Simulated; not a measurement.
System: CuB24N24 (cell with a defect).

Input file:

```
crystal:
  lattice:
    - [6.2652845352, -3.617263713, 3.29488376]
    - [2.5061138141, -7.2345274259, -3.2948837601]
    - [7.5183414423, 1.4469054852, -3.29488376]
  atoms:
    - { symbol: B, position: [0.4995967255, 0.1252520466, 0.3752520466] }
    - { symbol: B, position: [0.3329300588, 0.9169187132, 0.4169187132] }
    - { symbol: B, position: [0.3329300588, 0.1669187132, 0.1669187132] }
    - { symbol: B, position: [0.6662633922, 0.0835853799, 0.5835853799] }
    - { symbol: B, position: [0.1662633922, 0.9585853799, 0.2085853799] }
    - { symbol: B, position: [0.4995967255, 0.8752520466, 0.6252520466] }
    - { symbol: B, position: [0.9995967255, 0.7502520466, 0.2502520466] }
    - { symbol: B, position: [0.3329300588, 0.6669187132, 0.6669187132] }
    - { symbol: B, position: [0.8329300588, 0.5419187132, 0.2919187132] }
    - { symbol: B, position: [0.6662633922, 0.3335853799, 0.3335853799] }
    - { symbol: B, position: [0.8329300588, 0.0419187132, 0.7919187132] }
    - { symbol: B, position: [0.6662633922, 0.8335853799, 0.8335853799] }
    - { symbol: B, position: [0.1662633922, 0.7085853799, 0.4585853799] }
    - { symbol: B, position: [0.4995967255, 0.6252520466, 0.8752520466] }
    - { symbol: B, position: [0.9995967255, 0.5002520466, 0.5002520466] }
    - { symbol: B, position: [0.3329300588, 0.4169187132, 0.9169187132] }
    - { symbol: B, position: [0.8329300588, 0.2919187132, 0.5419187132] }
    - { symbol: B, position: [0.9995967255, 0.0002520466, 0.0002520466] }
    - { symbol: B, position: [0.8329300588, 0.7919187132, 0.0419187132] }
    - { symbol: B, position: [0.6662633922, 0.5835853799, 0.0835853799] }
    - { symbol: B, position: [0.1662633922, 0.4585853799, 0.7085853799] }
    - { symbol: B, position: [0.4995967255, 0.3752520466, 0.1252520466] }
    - { symbol: B, position: [0.9995967255, 0.2502520466, 0.7502520466] }
    - { symbol: B, position: [0.1662633922, 0.2085853799, 0.9585853799] }
    - { symbol: "N", position: [0.6103139412, 0.6810537868, 0.9310537868] }
    - { symbol: "N", position: [0.4436472745, 0.4727204534, 0.9727204534] }
    - { symbol: "N", position: [0.4436472745, 0.7227204534, 0.7227204534] }
    - { symbol: "N", position: [0.7769806078, 0.6393871201, 0.1393871201] }
    - { symbol: "N", position: [0.2769806078, 0.5143871201, 0.7643871201] }
    - { symbol: "N", position: [0.6103139412, 0.4310537868, 0.1810537868] }
    - { symbol: "N", position: [0.1103139412, 0.3060537868, 0.8060537868] }
    - { symbol: "N", position: [0.4436472745, 0.2227204534, 0.2227204534] }
    - { symbol: "N", position: [0.9436472745, 0.0977204534, 0.8477204534] }
    - { symbol: "N", position: [0.7769806078, 0.8893871201, 0.8893871201] }
    - { symbol: "N", position: [0.9436472745, 0.5977204534, 0.3477204534] }
    - { symbol: "N", position: [0.7769806078, 0.3893871201, 0.3893871201] }
    - { symbol: "N", position: [0.2769806078, 0.2643871201, 0.0143871201] }
    - { symbol: "N", position: [0.6103139412, 0.1810537868, 0.4310537868] }
    - { symbol: "N", position: [0.1103139412, 0.0560537868, 0.0560537868] }
    - { symbol: "N", position: [0.4436472745, 0.9727204534, 0.4727204534] }
    - { symbol: "N", position: [0.9436472745, 0.8477204534, 0.0977204534] }
    - { symbol: "N", position: [0.1103139412, 0.5560537868, 0.5560537868] }
    - { symbol: "N", position: [0.9436472745, 0.3477204534, 0.5977204534] }
    - { symbol: "N", position: [0.7769806078, 0.1393871201, 0.6393871201] }
    - { symbol: "N", position: [0.2769806078, 0.0143871201, 0.2643871201] }
    - { symbol: "N", position: [0.6103139412, 0.9310537868, 0.6810537868] }
    - { symbol: "N", position: [0.1103139412, 0.8060537868, 0.3060537868] }
    - { symbol: "N", position: [0.2769806078, 0.7643871201, 0.5143871201] }
    - { symbol: Cu, position: [0.6666666667, 0.6614583333, 0.5052083333], spin: 2.0 }
  host:
    lattice:
      - [1.253056907, 0.7234527426, 3.2948837601]
      - [-1.253056907, 0.7234527426, 3.2948837601]
      - [0.0, -1.4469054852, 3.29488376]
    atoms:
      - { symbol: B, position: [0.9996975441, 0.9996975441, 0.9996975441] }
      - { symbol: "N", position: [0.3327354559, 0.3327354559, 0.3327354559] }
basis:
  ecutwfc: 420
  xc_grid: 2
kpoints:
  mp_grid: { grid: [2, 2, 2], shift: [0.5, 0.5, 0.5] }
hamiltonian:
  xc: pbe
  dispersion: d3bj
scf:
  occupations: { method: gaussian, width: 0.01 }
output:
  forces: true
  stress: false
  eigenvalues: true
  populations: true
  charged_corrections:
    defect_position: [0.66666667, 0.66145833, 0.50520833]
    epsilon: [[6.5997, 0.0, 0.0], [0.0, 6.5997, 0.0], [0.0, 0.0, 3.0904]]
  write_density: true
  write_potential: true
  elf: true
  volumetric_format: npy
magnetization:
  spin_polarized: true
relax:
  adjacent_minimum: "off"
  f_tol: 0.025
  max_steps: 45
```

Command:

```sh
dft run input.yaml --threads 4 --pin off --max-ram 10240MiB --backend cpu --events-out ev --progress --plain --runs-dir out
```

The fields are those of the run's last geometry, not of the input's.

Spin-polarised.

The calculation used DFT PBE+D3(BJ), scalar-relativistic, plane waves, PAW.

> What can the converged valence pseudo-density and electron localisation function tell about the bonding?

B–N (1.45 Å): the density is about 1.8 e/Å³ at the midpoint; the ELF peaks at about 0.95 between the atoms, as expected for a shared but strongly polarised pair.
B–N (1.49 Å): ρ is about 1.6 e/Å³ halfway; the ELF peaks at about 0.90 between the atoms; a shared but strongly polarised pair.

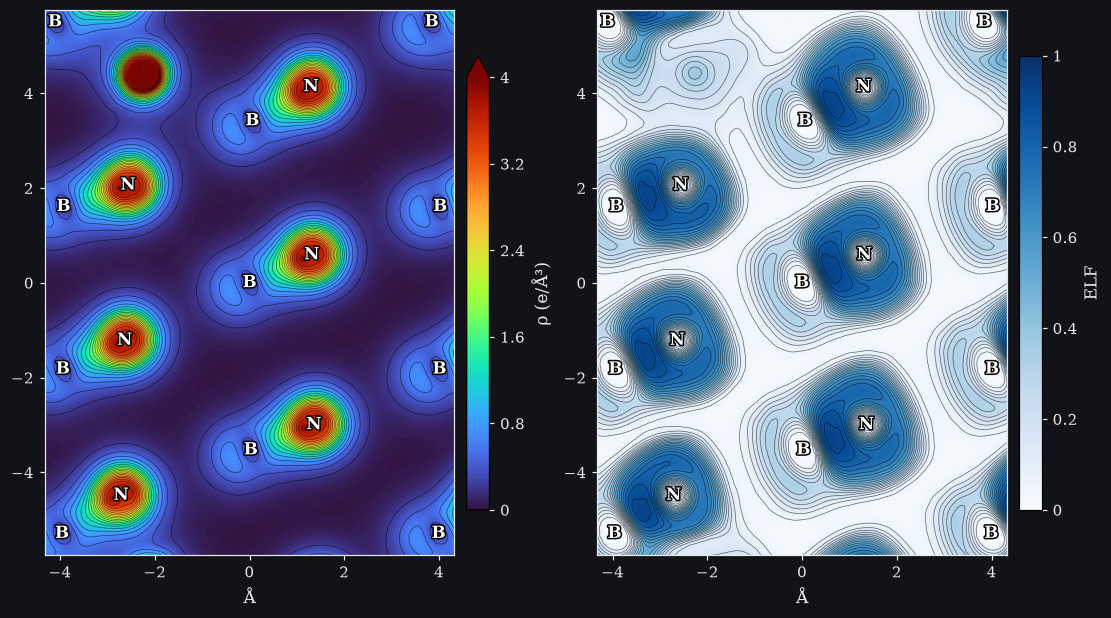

Computed valence pseudo-density and electron localisation function on the (011̄) plane of the calculation cell, in this order. Atoms just off the plane (Cu, 0.5 Å away) can leave unmarked features too.

In a PAW calculation such maps are meaningful between the atoms, not at the nuclei.

Cost: a run of the PBE+D3(BJ) relaxation behind this (49 atoms in its input) needed 8.1 min (wall time) on 4 threads of Arm Neoverse V1, with a peak memory of 1.8 GiB. The machine was shared, and the program was a development build.
